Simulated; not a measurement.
# Geometry relaxation of Mo14S27 (charge −1) (part 1 of 5)

The run: geometry relaxation of Mo14S27 (defect cell, 41 atoms in the cell, total charge −1). Method and program: DFT r2SCAN, scalar-relativistic, plane waves, PAW, spin-polarised.

The structure derives from a Materials Project entry. It belongs to a series of runs on one base structure; here: S vacancy (site f), charge -1, atoms relaxed at the host's cell, started again with a moment of 3 μB.

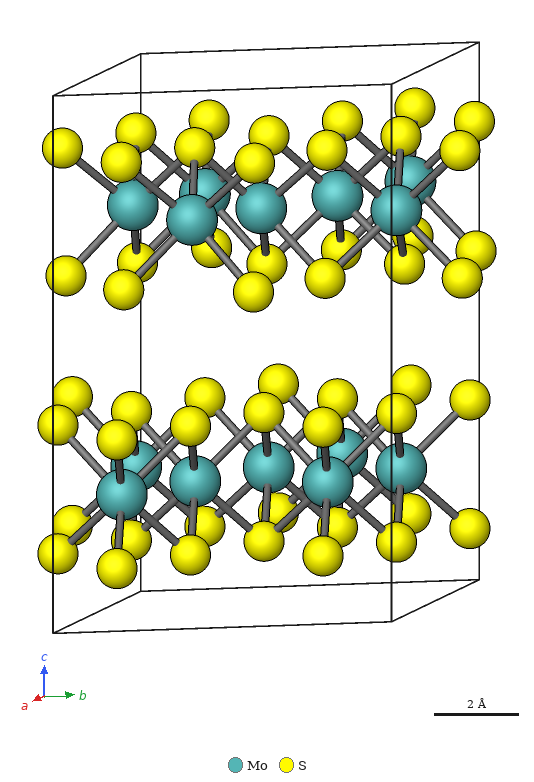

**Figure 1.** The input geometry (ball-and-stick view of the cell of the calculation, seen slightly off an axis; bonded neighbours outside the cell are drawn too). Near neighbours in the crystal (not all of them lie inside the picture): Mo has 6 S at 2.39 to 2.45 Å; Mo has 5 S at 2.37 to 2.41 Å; S has 3 Mo at 2.37 to 2.45 Å.

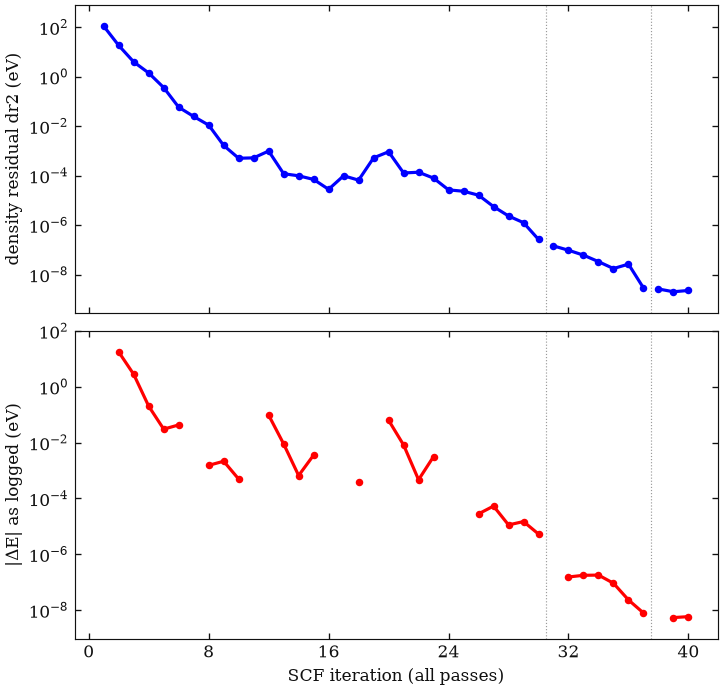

**Figure 2.** Convergence of the self-consistent field: density residual dr2 and size of the energy change against the SCF iteration. Dotted lines part the SCF passes that the log prints in full.

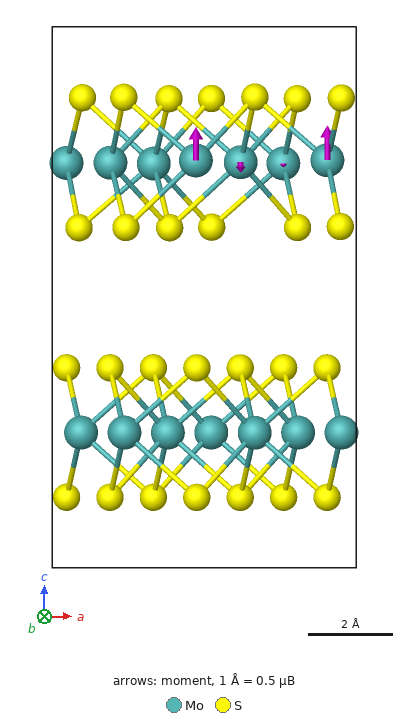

**Figure 3.** Magnetic moments of the sites as pink arrows (ball-and-stick view of the cell of the calculation, along the b axis); small moments hardly show. The run is collinear, so the axis drawn is arbitrary. Site moments: Mo13 (0.42 μB); Mo8 (0.40 μB); Mo9 (−0.13 μB). They are counted near the atoms and needn't add up to the moment of the cell. Atoms are counted from 1 in the order of the input.

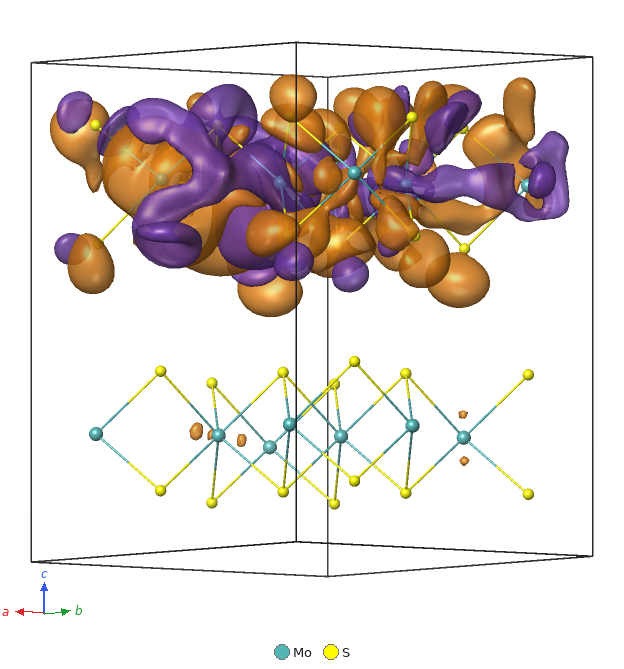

**Figure 4.** Isosurfaces of the magnetisation density (up minus down) at +0.002 (orange) and −0.002 e/Å³ (purple), seen at an oblique angle. Sticks mark near contacts. The outline is the calculation cell. The cell of the calculation (41 atoms) carries 1.0 μB net. The plotted fields are those of the smooth pseudo-waves, so they aren't physical inside the PAW spheres.

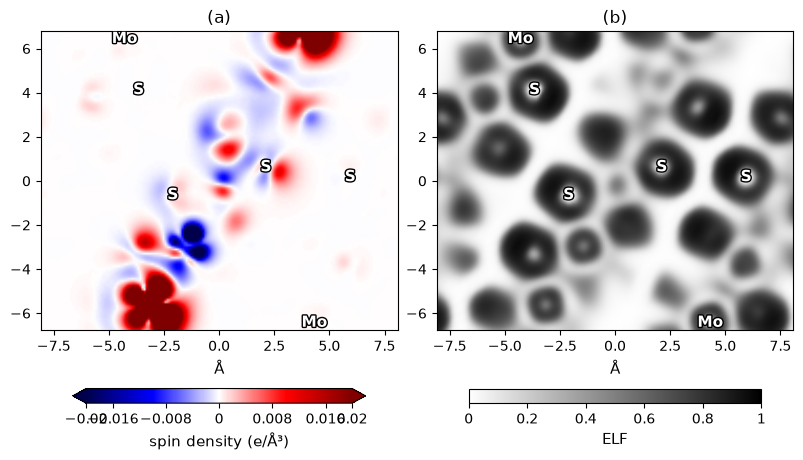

**Figure 5.** (a) spin density (up minus down); (b) electron localisation function on the (111) plane of the calculation cell. The section cuts through Mo and S sites. Mo–S (2.41 Å): the ELF is about 0.45 at the midpoint. The strong features right at Mo lie inside the PAW spheres (semicore, d or f shells) and say nothing about bonding. The cell of the calculation (41 atoms) carries 1.0 μB net.

The input and output of the run follow.

Input
```yaml
crystal:
  lattice:
    - [-1.5921336861, -8.2729693505, 0.0]
    - [7.9606684653, 2.7576564569, 0.0]
    - [0.0, 0.0, 12.9903970672]
  atoms:
    - { symbol: Mo, position: [0.6663257146, 0.3337131248, 0.2496659508] }
    - { symbol: Mo, position: [0.8092307328, 0.7623057903, 0.2501256641] }
    - { symbol: Mo, position: [0.3806051781, 0.476543682, 0.2500796231] }
    - { symbol: Mo, position: [0.9520505564, 0.1909100313, 0.2501142499] }
    - { symbol: Mo, position: [0.5234579587, 0.9052024107, 0.250101495] }
    - { symbol: Mo, position: [0.0948720406, 0.6194364289, 0.2501007041] }
    - { symbol: Mo, position: [0.2377590079, 0.0480445035, 0.2500796178] }
    - { symbol: Mo, position: [0.4727737806, 0.0989222267, 0.7531037468], spin: 1.0 }
    - { symbol: Mo, position: [0.6203239283, 0.5166395892, 0.7498645749], spin: 1.0 }
    - { symbol: Mo, position: [0.1915933109, 0.2389114236, 0.7489249288] }
    - { symbol: Mo, position: [0.7606427663, 0.9522868116, 0.7475966566] }
    - { symbol: Mo, position: [0.3342652667, 0.6675408109, 0.7472878452] }
    - { symbol: Mo, position: [0.90567696, 0.3863099634, 0.7534761506], spin: 1.0 }
    - { symbol: Mo, position: [0.0469500215, 0.8084801802, 0.7484696745] }
    - { symbol: S, position: [0.8075200437, 0.7538299566, 0.6291828191] }
    - { symbol: S, position: [0.3864094852, 0.4725481647, 0.6287891982] }
    - { symbol: S, position: [0.9482071638, 0.1955486512, 0.6309474325] }
    - { symbol: S, position: [0.5248528149, 0.9152245923, 0.6298243265] }
    - { symbol: S, position: [0.0883131645, 0.6151821312, 0.6287173763] }
    - { symbol: S, position: [0.2424949099, 0.0530564604, 0.629208351] }
    - { symbol: S, position: [0.4760434134, 0.0959624179, 0.3696262613] }
    - { symbol: S, position: [0.6187857528, 0.5239240175, 0.36959456] }
    - { symbol: S, position: [0.1901576849, 0.2385063421, 0.3697812074] }
    - { symbol: S, position: [0.761558643, 0.9528220216, 0.3698230211] }
    - { symbol: S, position: [0.332993842, 0.667062119, 0.3697755736] }
    - { symbol: S, position: [0.9041098574, 0.3812932036, 0.3696400816] }
    - { symbol: S, position: [0.0473185752, 0.8099213398, 0.3697988322] }
    - { symbol: S, position: [0.666932898, 0.3322559593, 0.8702441775] }
    - { symbol: S, position: [0.8064816748, 0.7590196078, 0.8672530375] }
    - { symbol: S, position: [0.3843179453, 0.4783805405, 0.8672505162] }
    - { symbol: S, position: [0.9515234839, 0.18918154, 0.8685451922] }
    - { symbol: S, position: [0.5238897876, 0.9044074434, 0.8675904835] }
    - { symbol: S, position: [0.0993530531, 0.621208392, 0.8690631487] }
    - { symbol: S, position: [0.2355349978, 0.0463791104, 0.8698251939] }
    - { symbol: S, position: [0.4756824723, 0.095420962, 0.1302387186] }
    - { symbol: S, position: [0.6186787614, 0.5243781346, 0.1302583707] }
    - { symbol: S, position: [0.1901017178, 0.2385096566, 0.1304011435] }
    - { symbol: S, position: [0.7615766536, 0.9527556728, 0.1304720323] }
    - { symbol: S, position: [0.3330163753, 0.6670624925, 0.1304336524] }
    - { symbol: S, position: [0.904648531, 0.3814136464, 0.1302363707] }
    - { symbol: S, position: [0.0472631969, 0.8099237668, 0.1304368985] }
  host:
    lattice:
      - [3.1842673871, 2.9e-09, 0.0]
      - [-1.592133696, 2.7576564482, 0.0]
      - [0.0, 0.0, 12.9903970672]
    atoms:
      - { symbol: Mo, position: [0.6666666667, 0.3333333333, 0.25] }
      - { symbol: Mo, position: [0.3333333333, 0.6666666667, 0.75] }
      - { symbol: S, position: [0.6666666667, 0.3333333333, 0.630473945] }
      - { symbol: S, position: [0.3333333333, 0.6666666667, 0.369526055] }
      - { symbol: S, position: [0.6666666667, 0.3333333333, 0.869526055] }
      - { symbol: S, position: [0.3333333333, 0.6666666667, 0.130473945] }
total_charge: -1
basis:
  ecutwfc: 500
  xc_grid: 3
kpoints:
  mp_grid: { grid: [2, 2, 2], shift: [0.0, 0.0, 0.0] }
hamiltonian:
  xc: r2scan
scf:
  occupations: { method: gaussian, width: 0.01 }
output:
  forces: true
  stress: false
  eigenvalues: true
  populations: true
  charged_corrections:
    defect_position: [0.66666667, 0.33333333, 0.63047394]
    epsilon: [[14.2195, 0.0, 0.0], [0.0, 14.2195, 0.0], [0.0, 0.0, 4.8115]]
  write_density: true
  write_potential: true
  elf: true
  volumetric_format: npy
magnetization:
  spin_polarized: true
relax:
  adjacent_minimum: "off"
  f_tol: 0.025
  max_steps: 45
```

Launch command:
```bash
dft run input.yaml --threads 8 --pin off --max-ram 20480MiB --backend cpu --events-out ev --progress --plain --runs-dir out
```

What the program printed
```
Engine: dft, x86_64-unknown-linux-gnu
Pseudopotentials: kind: paw
Pseudopotential: Mo, paw, valence charge 14, recommended cutoff 500 eV (meta_gga), Mo.paw
Pseudopotential: S, paw, valence charge 6, recommended cutoff 500 eV (meta_gga), S.paw
Functional definition: r2SCAN
  parameter k0 = 0.174
  parameter k1 = 0.065
  parameter a1 = 4.9479
  exchange = r2scan_x(k0 = k0, k1 = k1, a1 = a1)
  correlation = r2scan_c
Crystal: 41 atoms, lattice volume = 798.491 Å³
Basis set: ecut = 500 eV, 20291 PW (Γ), exchange–correlation on 192×192×288 points (27 copies of the dense FFT grid, shifted against one another)
Bands: 222, of which v1, the nominal top of the filled ones, is band 180 counted from 1 (179 counted from 0)
Symmetry: 1 space group operations
Space group: P1 (ITA 1), of the structure as read, at distance tolerance 9.3e-5 Å
Magnetic group: BNS 1.1 (UNI 1), of the structure as read, at distance tolerance 9.3e-5 Å
k-points: 8
Non-local potential: Mo, projectors of the file, l = 0: 3, l = 1: 2, l = 2: 2, l = 3: 1
Non-local potential: S, projectors of the file, l = 0: 2, l = 1: 2, l = 2: 2
PAW form: soft (Blöchl's): semilocal exchange-correlation on the pseudo side does not see the compensation charge
PAW frozen core: Mo, regenerated for the run's functional (the file was generated under x = pbe(κ = 0.804, μ = 0.2195149727645171), c = pbe(β = 0.06672455060314922))
PAW frozen core: S, regenerated for the run's functional (the file was generated under x = pbe(κ = 0.804, μ = 0.2195149727645171), c = pbe(β = 0.06672455060314922))
PAW one-centre angular grid: Mo, 590 points (default); XC on 160 Gauss nodes
PAW one-centre angular grid: S, 302 points (default); XC on 160 Gauss nodes
Starting moments: Σ|m| = 3 μB on 3 of 41 sites
Initial wavefunctions: pseudopotential atomic-orbital guess
Functional: x = r2scan, c = r2scan; τ floored in thin density (d = 2e-4 eV/Å³)
```

The r2SCAN relaxation behind this (41 atoms in its input) needed 4.2 min of wall time on 8 threads of AMD EPYC (Zen 3), with a peak memory of 10 GiB. The machine was shared, so the time is rough. The program was a development build.
